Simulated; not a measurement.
Run report: Cd4Te3Se, band-structure calculation (part 2 of 2)

Cd4Te3Se (8 atoms in the cell); DFT, r2SCAN+rVV10, plane waves, PAW, no spin polarisation; cutoff 500 eV, 8×8×8 k-mesh, Fermi–Dirac smearing of 0.03 eV. The structure derives from a Materials Project entry. The geometry comes from this level: r2scan-rvv10.

Geometry of the input (Å; fractional positions):
```
2.2691  1.3101  14.8053
-2.2691  1.3101  14.8053
0.0000  -2.6201  14.8053
Cd 0.9963  0.9963  0.9963
Cd 0.2538  0.2538  0.2538
Cd 0.5011  0.5011  0.5011
Cd 0.7487  0.7487  0.7487
Te 0.1902  0.1902  0.1902
Te 0.4378  0.4378  0.4378
Te 0.6853  0.6853  0.6853
Se 0.9367  0.9367  0.9367
```

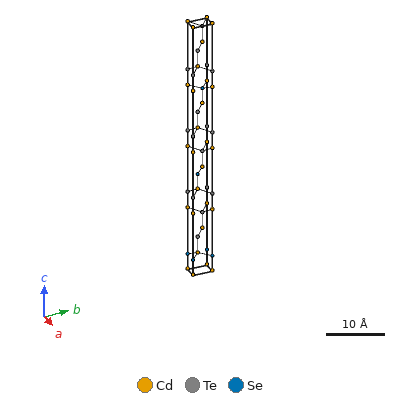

**Figure 1.** The structure as given in the input (ball-and-stick view of the cell 3 times as large as that of the calculation, set on its symmetry axes, seen slightly off an axis).

Output, continued
```
  k-point 2: bands = ["-97.8605", "-97.8012", "-97.7853", "-97.7458", "-58.0302", "-58.0114", "-58.0114", "-57.9528", "-57.9525", "-57.9525", "-57.9373", "-57.9362", "-57.9362", "-57.9050", "-57.9049", "-57.8876", "-40.7472", "-40.7472", "-40.7294", "-40.7294", "-40.7282", "-29.6530", "-29.6476", "-29.6474", "-29.6455", "-29.6399", "-29.6396", "-29.6354", "-29.6351", "-29.6274", "-29.6271", "-29.6241", "-29.6198", "-29.6195", "-29.6079", "-29.6076", "-5.8679", "-4.1591", "-4.0503", "-3.9544", "-1.4484", "-1.4404", "-1.3968", "-1.3888", "-1.3528", "-1.3452", "-1.3440", "-1.3164", "-1.2914", "-1.2615", "-1.2210", "-1.2143", "-1.1768", "-1.1685", "-1.1524", "-1.1483", "-1.1171", "-1.0945", "-1.0080", "-0.7145", "2.8473", "3.5474", "4.0081", "4.5176", "4.7967", "5.2423", "5.3912", "5.7339", "5.9168", "6.3951", "6.5422", "6.6065", "9.4140", "10.2728", "10.5361", "10.6038", "10.8055", "12.0850"]
  k-point 64: bands = ["-97.8605", "-97.8012", "-97.7853", "-97.7458", "-58.0302", "-58.0114", "-58.0114", "-57.9528", "-57.9525", "-57.9525", "-57.9374", "-57.9362", "-57.9362", "-57.9049", "-57.9049", "-57.8876", "-40.7472", "-40.7472", "-40.7294", "-40.7294", "-40.7282", "-29.6531", "-29.6475", "-29.6475", "-29.6457", "-29.6397", "-29.6397", "-29.6354", "-29.6354", "-29.6274", "-29.6274", "-29.6242", "-29.6197", "-29.6197", "-29.6079", "-29.6079", "-5.9640", "-4.3418", "-4.1842", "-4.0563", "-1.4905", "-1.4905", "-1.4326", "-1.4315", "-1.4315", "-1.3997", "-1.3918", "-1.3918", "-1.3700", "-1.3700", "-1.2241", "-1.2241", "-1.1714", "-1.1714", "-1.1559", "-1.1559", "-1.1216", "-1.1216", "-1.0074", "-0.9799", "3.0577", "3.1084", "5.7527", "5.8253", "5.8858", "5.8858", "6.5258", "6.5258", "6.8785", "6.8785", "7.0584", "7.0584", "8.4516", "9.1916", "9.5224", "9.6183", "11.9046", "12.4741"]
```

File rho_z.tsv
```
# z_ang	rho[e/angstrom^3]
# format = dft-planar-average/11
# lattice	2.269088929	1.310059104	14.805311990
# lattice	-2.269088929	1.310059104	14.805311990
# lattice	0.000000000	-2.620118208	14.805311990
# sites	8
# site	48	0.000000000	0.000000000	44.251722512
# site	48	0.000000000	0.000000000	11.273653312
# site	48	0.000000000	0.000000000	22.258199423
# site	48	0.000000000	0.000000000	33.253602140
# site	52	0.000000000	0.000000000	8.447296083
# site	52	0.000000000	0.000000000	19.444551295
# site	52	0.000000000	0.000000000	30.440189540
# site	34	0.000000000	0.000000000	41.606481553
0.000000	5.993781e-1
0.375884	5.438201e-1
0.751768	4.954553e-1
1.127653	4.652373e-1
1.503537	4.579372e-1
1.879421	4.733217e-1
2.255305	5.059383e-1
2.631189	5.453986e-1
3.007074	5.788302e-1
3.382958	5.950325e-1
3.758842	5.889029e-1
4.134726	5.639464e-1
4.510610	5.309283e-1
4.886495	5.034117e-1
5.262379	4.925067e-1
5.638263	5.026563e-1
6.014147	5.300280e-1
6.390031	5.641619e-1
6.765915	5.919617e-1
7.141800	6.025740e-1
7.517684	5.916401e-1
7.893568	5.632682e-1
8.269452	5.285129e-1
8.645336	5.008498e-1
9.021221	4.908489e-1
9.397105	5.021288e-1
9.772989	5.300271e-1
10.148873	5.635981e-1
10.524757	5.896975e-1
10.900642	5.974397e-1
11.276526	5.821808e-1
11.652410	5.480002e-1
12.028294	5.076271e-1
12.404178	4.792870e-1
12.780063	4.799644e-1
13.155947	5.159535e-1
13.531831	5.756034e-1
13.907715	6.320818e-1
14.283599	6.584274e-1
14.659484	6.442288e-1
```

File v_z.tsv
```
# z_ang	v_es[eV]	v_tot[eV]
# format = dft-planar-average/11
# xc	r2scan
# density_cutoff_ev	2500
# datasets	Cd=:simpson_from_first_knot:soft:shift=0	Te=:simpson_from_first_knot:soft:shift=0	Se=:simpson_from_first_knot:soft:shift=0
# lattice	2.269088929	1.310059104	14.805311990
# lattice	-2.269088929	1.310059104	14.805311990
# lattice	0.000000000	-2.620118208	14.805311990
# sites	8
# site	48	0.000000000	0.000000000	44.251722512
# site	48	0.000000000	0.000000000	11.273653312
# site	48	0.000000000	0.000000000	22.258199423
# site	48	0.000000000	0.000000000	33.253602140
# site	52	0.000000000	0.000000000	8.447296083
# site	52	0.000000000	0.000000000	19.444551295
# site	52	0.000000000	0.000000000	30.440189540
# site	34	0.000000000	0.000000000	41.606481553
0.000000	6.731308e0	-2.369136e0
0.375884	6.710941e0	-2.391877e0
0.751768	6.738916e0	-2.377729e0
1.127653	6.844201e0	-2.281498e0
1.503537	7.031333e0	-2.084508e0
1.879421	7.272748e0	-1.831610e0
2.255305	7.504246e0	-1.600164e0
2.631189	7.635327e0	-1.474598e0
3.007074	7.612044e0	-1.511974e0
3.382958	7.451545e0	-1.691299e0
3.758842	7.212484e0	-1.949708e0
4.134726	6.963166e0	-2.232860e0
4.510610	6.772773e0	-2.460816e0
4.886495	6.694509e0	-2.554747e0
5.262379	6.741192e0	-2.514076e0
5.638263	6.887301e0	-2.383097e0
6.014147	7.072775e0	-2.211574e0
6.390031	7.213647e0	-2.073728e0
6.765915	7.249141e0	-2.033960e0
7.141800	7.166002e0	-2.107146e0
7.517684	7.000162e0	-2.265044e0
7.893568	6.824689e0	-2.447286e0
8.269452	6.709637e0	-2.569894e0
8.645336	6.704890e0	-2.559459e0
9.021221	6.824179e0	-2.414882e0
9.397105	7.040779e0	-2.179637e0
9.772989	7.299624e0	-1.898072e0
10.148873	7.521353e0	-1.654357e0
10.524757	7.621174e0	-1.547482e0
10.900642	7.554216e0	-1.607737e0
11.276526	7.348643e0	-1.807089e0
11.652410	7.084134e0	-2.085788e0
12.028294	6.836014e0	-2.345249e0
12.404178	6.657311e0	-2.507803e0
12.780063	6.570941e0	-2.576748e0
13.155947	6.574384e0	-2.565909e0
13.531831	6.642786e0	-2.484711e0
13.907715	6.722878e0	-2.393857e0
14.283599	6.767409e0	-2.346000e0
14.659484	6.763435e0	-2.343849e0
```

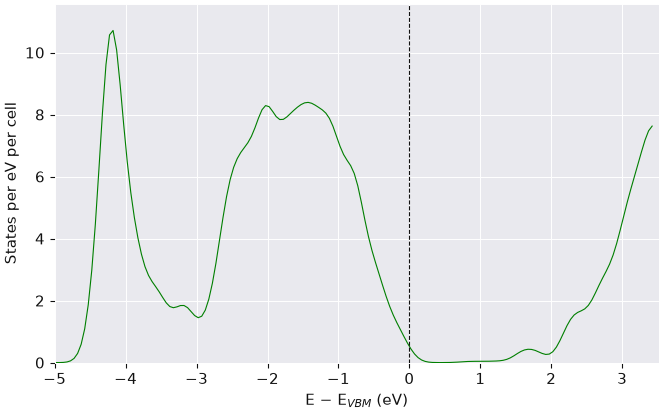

**Figure 2.** Density of states (the curve is built from the levels of the k mesh with Gaussians 0.3 eV wide, which also blur the band edges), with energies from the valence-band top. There is a gap of 0.78 eV on the k-point mesh. Small ripples come from the finite k-point mesh.

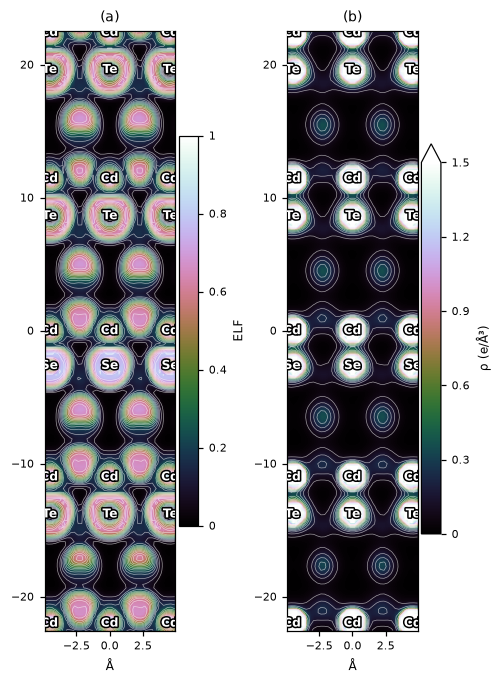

**Figure 3.** (a) electron localisation function; (b) valence pseudo-density on the (010) plane of the conventional cell. Cd–Se (2.65 Å): ρ at the midpoint is about 0.38 e/Å³; the ELF is about 0.40 at the midpoint. Cd–Te (2.83 Å): ρ is about 0.34 e/Å³ halfway; the ELF is about 0.50 at the midpoint. Away from the nuclei the density in this plane falls to 0.007 e/Å³ at its lowest. The strong features right at Cd lie inside the PAW spheres (semicore, d or f shells) and say nothing about bonding. The fields are those of the smooth PAW valence density.

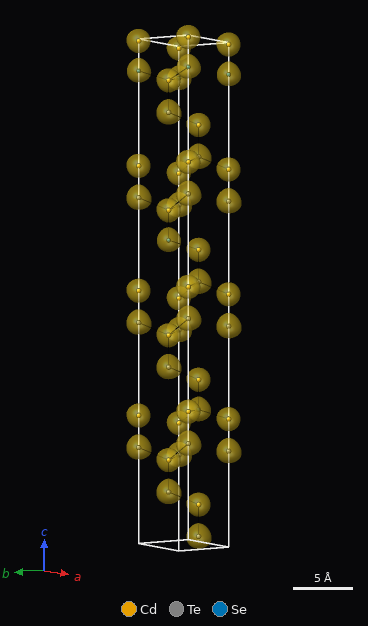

**Figure 4.** Isosurface of the valence electron density at 0.5 e/Å³ (yellow), seen at an oblique angle. Sticks mark near contacts. The outline is the cell set on symmetry axes. At this value the density breaks into separate islands; it holds about 80 % of the electrons treated as valence (semicore included). It is pinched off along the Cd–Se (2.64 Å), Cd–Te (2.80 Å) and Cd–Se (2.72 Å) contacts. On the grid the lowest density along these lines, outside the cores, is 0.37 e/Å³ (Cd–Se, 2.64 Å), 0.34 e/Å³ (Cd–Te, 2.80 Å) and 0.32 e/Å³ (Cd–Se, 2.72 Å).

Summary

- outcome: converged
- space group (tolerance 0.01 Å): R3m (160)
- electrons treated: 144
- free energy: −59525.1317 eV
- Fermi energy: 7.533 eV
- band gap: 0.78 eV
- pressure: −0.03 GPa
- largest force (length of the vector): 0.007 eV/Å
- hardware: 4 threads of Arm Neoverse V1, 24 GiB of memory available, shared host
- wall time: 2 min (CPU time 8 min)
- peak memory: 2.2 GiB

Notes

Spin-orbit coupling is left out, which matters for Te.
